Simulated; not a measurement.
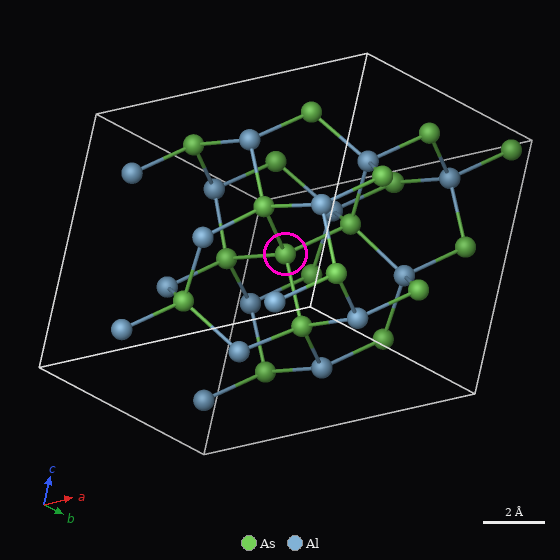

We look at a ball-and-stick model of the crystal from a general direction. One supercell is framed, with atoms on its boundary repeated. The host is AlAs, in a cell of 36 sites, and the cell is neutral. A ring marks the defect's site.

Q: Name the defect and give its surroundings.

A: Arsenic on an aluminium site (an antisite). It is bonded to four As in a tetrahedral arrangement at about 2.6 Å.

The atoms were relaxed in the host's cell with DFT PBE, scalar-relativistic, plane waves, PAW.

Run time: the PBE relaxation behind this (36 atoms in its input) took 1.9 min on 4 threads of Arm Neoverse V2, with a peak memory of 3.2 GiB. The machine was shared, and the program was a development build.
